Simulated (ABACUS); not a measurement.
**Run report: BeS, band-structure run**

- system: BeS (F-43m, 2 atoms in the cell)
- method: Kohn-Sham DFT of a periodic cell, r2SCAN, SG15 ONCV 1.2 PBE, no spin polarisation (ABACUS 3.10.1)

The structure derives from an entry of the Crystallography Open Database. It belongs to a series of runs on one base structure; here: bands on the converged density.

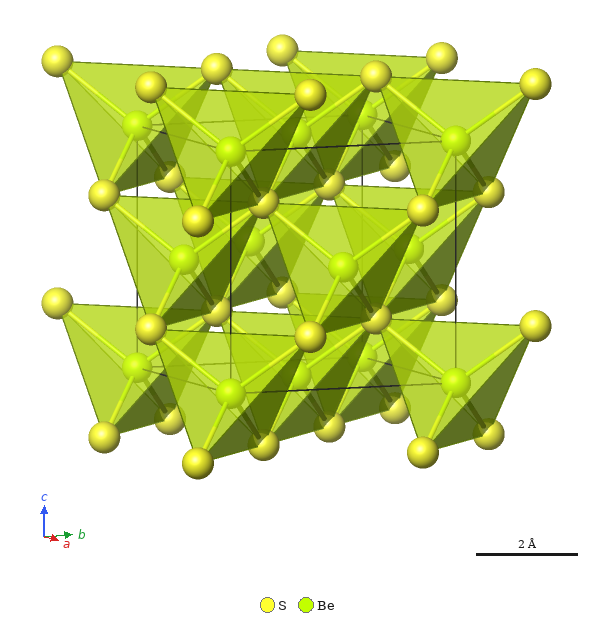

Figure 1. The structure (polyhedral view of the cell 4 times as large as that of the calculation, set on its symmetry axes, seen slightly off an axis; polyhedra are completed across the faces of the cell). An atom can appear more than once, as a periodic image.

**Input**
```
INPUT_PARAMETERS
suffix              BeS
calculation         nscf
basis_type          pw
pseudo_dir          ./
symmetry            -1
dft_functional      MGGA_X_R2SCAN+MGGA_C_R2SCAN
ecutwfc             103.0
pseudo_rcut         7
nspin               1
nbands              15
ks_solver           dav
smearing_method     fd
smearing_sigma      0.00367493
scf_thr             1e-08
scf_nmax            100
mixing_type         broyden
mixing_beta         0.7
mixing_tau          1
init_chg            file
pw_diag_thr         1e-07
out_band            1
kpar                4
```

**File STRU**
```
ATOMIC_SPECIES
S 32.0600 S_ONCV_PBE-1.2.upf
Be 9.0122 Be_ONCV_PBE-1.2.upf

LATTICE_CONSTANT
1.8897261246

LATTICE_VECTORS
0.0000000000 2.4250000000 2.4250000000
2.4250000000 0.0000000000 2.4250000000
2.4250000000 2.4250000000 0.0000000000

ATOMIC_POSITIONS
Direct

S
0.0
1
0.7500000000 0.7500000000 0.7500000000 1 1 1

Be
0.0
1
0.0000000000 0.0000000000 0.0000000000 1 1 1
```

**File KPT**
```
K_POINTS
12
Line
0.00000000 0.00000000 0.00000000 10 // G
0.50000000 0.00000000 0.50000000 10 // X
0.50000000 0.25000000 0.75000000 10 // W
0.37500000 0.37500000 0.75000000 10 // K
0.00000000 0.00000000 0.00000000 10 // G
0.50000000 0.50000000 0.50000000 10 // L
0.62500000 0.25000000 0.62500000 10 // U
0.50000000 0.25000000 0.75000000 10 // W
0.50000000 0.50000000 0.50000000 10 // L
0.37500000 0.37500000 0.75000000 1 // K
0.62500000 0.25000000 0.62500000 10 // U
0.50000000 0.00000000 0.50000000 1 // X
```

Launch command:
```bash
OMP_NUM_THREADS=1 mpirun -np 4 abacus > log
```

**What the program printed**
```
ABACUS v3.10.1

               Atomic-orbital Based Ab-initio Computation at UStc

 ------------------------------------------------------------------------------------

 READING GENERAL INFORMATION
                           global_out_dir = OUT.BeS/
                           global_in_card = INPUT
                               pseudo_dir = ./
                              orbital_dir =
                                    DSIZE = 4
                                    GSIZE = 1

 READING UNITCELL INFORMATION
                                    ntype = 2
                  lattice constant (Bohr) = 1.88973
              lattice constant (Angstrom) = 1

 READING ATOM TYPE 1
                               atom label = S
                      L=0, number of zeta = 1
                      L=1, number of zeta = 1
                      L=2, number of zeta = 1
             number of atom for this type = 1

 READING ATOM TYPE 2
                               atom label = Be
                      L=0, number of zeta = 1
                      L=1, number of zeta = 1
                      L=2, number of zeta = 1
             number of atom for this type = 1

                        TOTAL ATOM NUMBER = 2
DIRECT COORDINATES
    atom                   x                   y                   z     mag                  vx                  vy                  vz
taud_S1            0.7500000000        0.7500000000        0.7500000000  0.0000        0.0000000000        0.0000000000        0.0000000000
taud_Be1            0.0000000000        0.0000000000        0.0000000000  0.0000        0.0000000000        0.0000000000        0.0000000000

                          Volume (Bohr^3) = 192.469
                             Volume (A^3) = 28.521

 Lattice vectors: (Cartesian coordinate: in unit of a_0)
                   +0              +2.425              +2.425
               +2.425                  +0              +2.425
               +2.425              +2.425                  +0
 Reciprocal vectors: (Cartesian coordinate: in unit of 2 pi/a_0)
            -0.206186           +0.206186           +0.206186
            +0.206186           -0.206186           +0.206186
            +0.206186           +0.206186           -0.206186
 The esolver type has been set to : ksdft_pw

                PAO radial cut off (Bohr) = 7

 Read in pseudopotential file is S_ONCV_PBE-1.2.upf
                     pseudopotential type = NC
          exchange-correlation functional = PBE
                 nonlocal core correction = 0
                        valence electrons = 6
                                     lmax = 1
                           number of zeta = 0
                     number of projectors = 4
                           L of projector = 0
                           L of projector = 0
                           L of projector = 1
                           L of projector = 1
 XC functional updated to : MGGA_X_R2SCAN+MGGA_C_R2SCAN
          exchange-correlation functional = MGGA_X_R2SCAN+MGGA_C_R2SCAN
                PAO radial cut off (Bohr) = 7

 Read in pseudopotential file is Be_ONCV_PBE-1.2.upf
                     pseudopotential type = NC
          exchange-correlation functional = PBE
                 nonlocal core correction = 0
                        valence electrons = 4
                                     lmax = 1
                           number of zeta = 0
                     number of projectors = 4
                           L of projector = 0
                           L of projector = 0
                           L of projector = 1
                           L of projector = 1
 XC functional updated to : MGGA_X_R2SCAN+MGGA_C_R2SCAN
          exchange-correlation functional = MGGA_X_R2SCAN+MGGA_C_R2SCAN
     initial pseudo atomic orbital number = 0

 SETUP THE ELECTRONS NUMBER
             electron number of element S = 6
       total electron number of element S = 6
            electron number of element Be = 4
      total electron number of element Be = 4
            AUTOSET number of electrons:  = 10
                           occupied bands = 5
                                   NBANDS = 15
                                   NLOCAL = 18

%%%%%%%%%%%%%%%%%%%%%%%%%%%%%%%%%%%%%%%%%%%%%%%%%%%%%%%%%%%%%%%%%%%%%%%%%%%%%%%%%%%%%%%%%%%%%%%%%%%%%%%%%%
 Warning: the number of valence electrons in pseudopotential > 2 for Be: [He] 2s2
 Pseudopotentials with additional electrons can yield (more) accurate outcomes, but may be less efficient.
 If you're confident that your chosen pseudopotential is appropriate, you can safely ignore this warning.
%%%%%%%%%%%%%%%%%%%%%%%%%%%%%%%%%%%%%%%%%%%%%%%%%%%%%%%%%%%%%%%%%%%%%%%%%%%%%%%%%%%%%%%%%%%%%%%%%%%%%%%%%%

 SETUP THE PLANE WAVE BASIS
 energy cutoff for charge/potential (unit:Ry) = 412
            fft grid for charge/potential = [ 45, 45, 45 ]
                        fft grid division = [ 1, 1, 1 ]
        big fft grid for charge/potential = [ 45, 45, 45 ]
                                     nbxx = 91125
                                     nrxx = 91125

 SETUP PLANE WAVES FOR CHARGE/POTENTIAL
                    number of plane waves = 27317
                         number of sticks = 1189

 PARALLEL PW FOR CHARGE/POTENTIAL
     PROC   COLUMNS(POT)             PW
        1           1189          27317
 --------------- sum -------------------
        1           1189          27317
                            number of |g| = 296
                                  max |g| = 37.2409
                                  min |g| = 0

----------- Double Check Mixing Parameters Begin ------------
mixing_type: broyden
mixing_beta: 0.7
mixing_gg0: 1
mixing_gg0_min: 0.1
mixing_ndim: 8
----------- Double Check Mixing Parameters End ------------

 SETUP K-POINTS
                                    nspin = 1
                                   nkstot = 102
K-POINTS DIRECT COORDINATES
 KPOINTS    DIRECT_X    DIRECT_Y    DIRECT_Z  WEIGHT
       1  0.00000000  0.00000000  0.00000000  1.0000
       2  0.05000000  0.00000000  0.05000000  1.0000
       3  0.10000000  0.00000000  0.10000000  1.0000
       4  0.15000000  0.00000000  0.15000000  1.0000
       5  0.20000000  0.00000000  0.20000000  1.0000
       6  0.25000000  0.00000000  0.25000000  1.0000
       7  0.30000000  0.00000000  0.30000000  1.0000
       8  0.35000000  0.00000000  0.35000000  1.0000
       9  0.40000000  0.00000000  0.40000000  1.0000
      10  0.45000000  0.00000000  0.45000000  1.0000
      11  0.50000000  0.00000000  0.50000000  1.0000
      12  0.50000000  0.02500000  0.52500000  1.0000
      13  0.50000000  0.05000000  0.55000000  1.0000
      14  0.50000000  0.07500000  0.57500000  1.0000
      15  0.50000000  0.10000000  0.60000000  1.0000
      16  0.50000000  0.12500000  0.62500000  1.0000
      17  0.50000000  0.15000000  0.65000000  1.0000
      18  0.50000000  0.17500000  0.67500000  1.0000
      19  0.50000000  0.20000000  0.70000000  1.0000
      20  0.50000000  0.22500000  0.72500000  1.0000
      21  0.50000000  0.25000000  0.75000000  1.0000
      22  0.48750000  0.26250000  0.75000000  1.0000
      23  0.47500000  0.27500000  0.75000000  1.0000
      24  0.46250000  0.28750000  0.75000000  1.0000
      25  0.45000000  0.30000000  0.75000000  1.0000
      26  0.43750000  0.31250000  0.75000000  1.0000
      27  0.42500000  0.32500000  0.75000000  1.0000
      28  0.41250000  0.33750000  0.75000000  1.0000
      29  0.40000000  0.35000000  0.75000000  1.0000
      30  0.38750000  0.36250000  0.75000000  1.0000
[... 72 further k points ...]

           k-point number in this process = 26
       minimum distributed K point number = 25

[... K-POINTS CARTESIAN COORDINATES: 26 rows ...]

[... K-POINTS DIRECT COORDINATES: 26 rows ...]

 SETUP PLANE WAVES FOR WAVE FUNCTIONS
     energy cutoff for wavefunc (unit:Ry) = 103
              fft grid for wave functions = [ 45, 45, 45 ]
                    number of plane waves = 4279
                         number of sticks = 349

 PARALLEL PW FOR WAVE FUNCTIONS
     PROC   COLUMNS(POT)             PW
        1            349           4279
 --------------- sum -------------------
        1            349           4279

 SETUP NONLOCAL PSEUDOPOTENTIALS IN PLANE WAVE BASIS
 S non-local projectors:
 projector 1 L=0
 projector 2 L=0
 projector 3 L=1
 projector 4 L=1
 Be non-local projectors:
 projector 1 L=0
 projector 2 L=0
 projector 3 L=1
 projector 4 L=1
      TOTAL NUMBER OF NONLOCAL PROJECTORS = 16

 Init Non-Local PseudoPotential table :
 Init Non-Local-Pseudopotential done.

                                     npwx = 3479

 -------------------------------------------
 NONSELF-CONSISTENT
 -------------------------------------------
                                 init_chg = file
 try to read charge from file
 Read in the charge density: OUT.BeS//BeS-CHARGE-DENSITY.restart
 try to read kinetic energy density from file
 Read in the kinetic energy density: OUT.BeS//BeS-TAU-DENSITY.restart

 PW ALGORITHM --------------- ION=   1  ELEC=   1--------------------------------
 k(1/102) Iter steps (avg)=12 threshold=1e-07
 k(2/102) Iter steps (avg)=13 threshold=1e-07
 k(3/102) Iter steps (avg)=14 threshold=1e-07
 k(4/102) Iter steps (avg)=14 threshold=1e-07
 k(5/102) Iter steps (avg)=14 threshold=1e-07
 k(6/102) Iter steps (avg)=16 threshold=1e-07
 k(7/102) Iter steps (avg)=18 threshold=1e-07
 k(8/102) Iter steps (avg)=20 threshold=1e-07
 k(9/102) Iter steps (avg)=20 threshold=1e-07
 k(10/102) Iter steps (avg)=21 threshold=1e-07
 k(11/102) Iter steps (avg)=20 threshold=1e-07
 k(12/102) Iter steps (avg)=21 threshold=1e-07
 k(13/102) Iter steps (avg)=20 threshold=1e-07
 k(14/102) Iter steps (avg)=23 threshold=1e-07
 k(15/102) Iter steps (avg)=22 threshold=1e-07
 k(16/102) Iter steps (avg)=20 threshold=1e-07
 k(17/102) Iter steps (avg)=19 threshold=1e-07
 k(18/102) Iter steps (avg)=19 threshold=1e-07
 k(19/102) Iter steps (avg)=19 threshold=1e-07
 k(20/102) Iter steps (avg)=21 threshold=1e-07
 k(21/102) Iter steps (avg)=21 threshold=1e-07
 k(22/102) Iter steps (avg)=22 threshold=1e-07
 k(23/102) Iter steps (avg)=20 threshold=1e-07
 k(24/102) Iter steps (avg)=21 threshold=1e-07
 k(25/102) Iter steps (avg)=20 threshold=1e-07
 k(26/102) Iter steps (avg)=18 threshold=1e-07
[... levels at 26 k points of this process ...]

 Density error is 0.00000000000
                          Error Threshold = 1.00000000000e-07
----------------------------------------------------------
     Energy           Rydberg                 eV
----------------------------------------------------------
 E_KohnSham     -47.2887508196       -643.3964624490
 E_KS(sigma->0) -47.2887508196       -643.3964624490
 E_Harris       -47.2887508196       -643.3964624490
 E_band         -13.9808885871       -190.2197478878
 E_one_elec     -14.3889602632       -195.7718478755
 E_Hartree      6.1244493768         83.3274086370
 E_xc           -8.8114121380        -119.8854125038
 E_Ewald        -30.2128277951       -411.0666107067
 E_entropy(-TS) -0.0000000000        -0.0000000000
 E_descf        0.0000000000         0.0000000000
 E_exx          0.0000000000         0.0000000000
 E_Fermi        0.5426064887         7.3825400186
----------------------------------------------------------

 charge density convergence is achieved
 final etot is -643.39646245 eV
 EFERMI = 7.3825400186 eV

 STATE ENERGY(eV) AND OCCUPATIONS    NSPIN == 1
 1/26 kpoint (Cartesian) = 0.0000 0.0000 0.0000 (3479 pws)
       1       -95.1024      0.0196078
       2       -8.93520      0.0196078
       3        5.39899      0.0196078
       4        5.39899      0.0196078
       5        5.39899      0.0196078
       6        11.6648    1.25171e-39
       7        11.6648    1.25171e-39
       8        11.6648    1.25171e-39
       9        12.0154    1.12728e-42
      10        18.9474        0.00000
      11        18.9474        0.00000
      12        21.5632        0.00000
      13        23.0450        0.00000
      14        23.0450        0.00000
      15        23.0450        0.00000

 2/26 kpoint (Cartesian) = 0.0000 0.020619 0.0000 (3431 pws)
       1       -95.1024      0.0196078
       2       -8.89581      0.0196078
       3        5.21908      0.0196078
       4        5.28814      0.0196078
       5        5.28814      0.0196078
       6        11.5382    1.57175e-38
       7        11.8387    3.86240e-41
       8        11.8387    3.86240e-41
       9        12.2907    4.57606e-45
      10        18.4742        0.00000
      11        19.0039        0.00000
      12        21.5684        0.00000
      13        23.1567        0.00000
      14        23.1567        0.00000
      15        23.5421        0.00000

 3/26 kpoint (Cartesian) = 0.0000 0.041237 0.0000 (3411 pws)
       1       -95.1024      0.0196078
       2       -8.77901      0.0196078
       3        4.74223      0.0196078
       4        4.99327      0.0196078
       5        4.99327      0.0196078
       6        11.3284    1.04561e-36
       7        12.3217    2.46093e-45
       8        12.3217    2.46093e-45
       9        12.8498    6.36929e-50
      10        17.4834        0.00000
      11        19.1725        0.00000
      12        21.8336        0.00000
      13        23.4905        0.00000
      14        23.4905        0.00000
      15        24.3553        0.00000

 4/26 kpoint (Cartesian) = 0.0000 0.061856 0.0000 (3403 pws)
       1       -95.1023      0.0196078
       2       -8.58918      0.0196078
       3        4.08998      0.0196078
       4        4.59355      0.0196078
       5        4.59355      0.0196078
       6        11.0675    1.92882e-34
       7        13.0322    1.65999e-51
       8        13.0322    1.65999e-51
       9        13.3529    2.71743e-54
      10        16.6646    4.67018e-83
      11        19.4501        0.00000
      12        22.3523        0.00000
      13        24.0426        0.00000
      14        24.0426        0.00000
      15        25.0218        0.00000

 5/26 kpoint (Cartesian) = 0.0000 0.082474 0.0000 (3411 pws)
       1       -95.1023      0.0196078
       2       -8.33430      0.0196078
       3        3.36072      0.0196078
       4        4.16104      0.0196078
       5        4.16104      0.0196078
       6        10.7581    9.38196e-32
       7        13.2723    1.36313e-53
       8        13.8944    5.38470e-59
       9        13.8944    5.38470e-59
      10        16.6761    3.71349e-83
      11        19.8311        0.00000
      12        22.9960        0.00000
      13        24.7994        0.00000
      14        24.7994        0.00000
      15        25.5924        0.00000

 6/26 kpoint (Cartesian) = 0.0000 0.10309 0.0000 (3399 pws)
       1       -95.1023      0.0196078
       2       -8.02724      0.0196078
       3        2.61773      0.0196078
       4        3.74535      0.0196078
       5        3.74535      0.0196078
       6        10.4061    1.07245e-28
       7        12.6606    2.80186e-48
       8        14.8544    2.46779e-67
       9        14.8544    2.46779e-67
      10        17.4947        0.00000
      11        20.3052        0.00000
      12        23.6158        0.00000
      13        25.7123        0.00000
      14        25.7123        0.00000
      15        26.2316        0.00000

[... levels at 20 further k points ...]

 --------------------------------------------
 !FINAL_ETOT_IS -643.3964624490377 eV
 --------------------------------------------

 Output bands in file: OUT.BeS/BANDS_1.dat
```

**Standard output**
```
ABACUS v3.10.1

               Atomic-orbital Based Ab-initio Computation at UStc

 dft_functional readin is: MGGA_X_R2SCAN+MGGA_C_R2SCAN
 dft_functional in pseudopot file is: PBE
 Please make sure this is what you need
 dft_functional readin is: MGGA_X_R2SCAN+MGGA_C_R2SCAN
 dft_functional in pseudopot file is: PBE
 Please make sure this is what you need

%%%%%%%%%%%%%%%%%%%%%%%%%%%%%%%%%%%%%%%%%%%%%%%%%%%%%%%%%%%%%%%%%%%%%%%%%%%%%%%%%%%%%%%%%%%%%%%%%%%%%%%%%
 Warning: the number of valence electrons in pseudopotential > 2 for Be: [He] 2s2
 Pseudopotentials with additional electrons can yield (more) accurate outcomes, but may be less efficient.
 If you're confident that your chosen pseudopotential is appropriate, you can safely ignore this warning.
%%%%%%%%%%%%%%%%%%%%%%%%%%%%%%%%%%%%%%%%%%%%%%%%%%%%%%%%%%%%%%%%%%%%%%%%%%%%%%%%%%%%%%%%%%%%%%%%%%%%%%%%%

 UNIFORM GRID DIM        : 45 * 45 * 45
 UNIFORM GRID DIM(BIG)   : 45 * 45 * 45
func,idMGGA_X_R2SCAN 497
func,idMGGA_C_R2SCAN 498
 ---------------------------------------------------------
 ---------------------------------------------------------
 SPIN    KPOINTS         PROCESSORS  THREADS
 1       102             4           4
 ---------------------------------------------------------
 Use plane wave basis
 ---------------------------------------------------------
 ELEMENT NATOM       XC
 S       1
 Be      1
 ---------------------------------------------------------
 Initial plane wave basis and FFT box
 ---------------------------------------------------------
 -------------------------------------------
 NONSELF-CONSISTENT :
 -------------------------------------------
 START CHARGE      : file
 ITER       ETOT/eV          EDIFF/eV         DRHO         DKIN     TIME/s
 DA1     -6.43396462e+02   0.00000000e+00   0.0000e+00   0.0000e+00  25.01
```

**Results in brief**

```csv
quantity,value
outcome,converged
space group (tolerance 0.01 Å),F-43m (216)
electrons treated,10
gap on the band path,3.56 eV
hardware,"4 threads of Intel Xeon (Granite Rapids), 32 GiB of memory available, shared host"
wall time,26 s (CPU time 1.7 min)
peak memory,0.4 GiB
```
